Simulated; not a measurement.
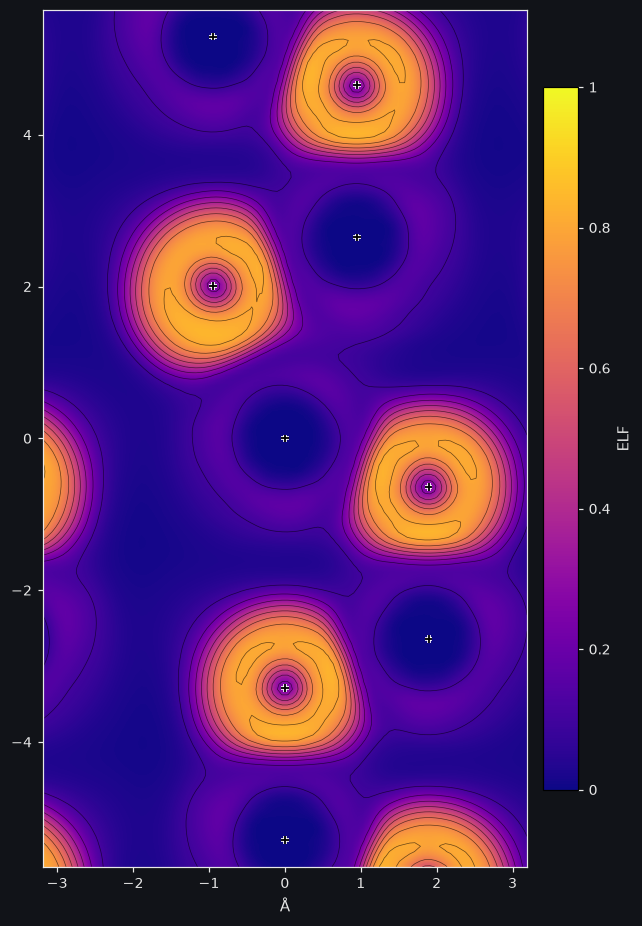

The electron localisation function on a plane through atoms (crosses mark nuclei in the plane).

All numbers below come from DFT PBE, scalar-relativistic, plane waves, PAW.

Candidates:
A. Ta12H (slab), a = 5.75 Å, b = 5.75 Å, c = 20.03 Å, α = 90.00°, β = 90.00°, γ = 109.47°. A point of a scan over the structure, not its minimum; not relaxed (largest force 1.2 eV/Å); computed without spin polarisation; PAW files of the earlier set (soft_1).
B. ZnO, a = 5.68 Å, b = 3.28 Å, c = 10.63 Å, α = 90.00°, β = 95.11°, γ = 90.00°. Space group Cm; a point of a scan over the structure, not its minimum; not relaxed (largest force 0.6 eV/Å); PAW files of the earlier set (soft_1).
C. Ta (slab), a = 2.87 Å, b = 2.87 Å, c = 18.69 Å, α = 90.00°, β = 90.00°, γ = 109.47°. Computed without spin polarisation; PAW files of the earlier set (soft_1).

**Which system is this?**

Candidate B: ZnO on the (010) plane of the conventional cell, which holds Zn and O. Zn–O (2.00 Å): the ELF peaks at about 0.85 in the valence shell of O, 0.6 Å from its nucleus, and is about 0.20 at the midpoint (no localised pair shows between them). Zn–O (2.22 Å): the ELF peaks at about 0.85 in the valence shell of O, 0.6 Å from its nucleus, and is about 0.15 at the midpoint (no shared electron pair shows on this line).

Wall-clock times: PBE single point (8 atoms), 64 s on 2 threads; PBE relaxation (2 runs, 3 to 13 atoms), 16 s to 3.3 min each on 1 to 4 threads. They ran on AMD EPYC 9B45 (Zen 5) or Arm Neoverse N1. This isn't a like-for-like benchmark. The hosts were shared, so the times are rough. The program was a development build.
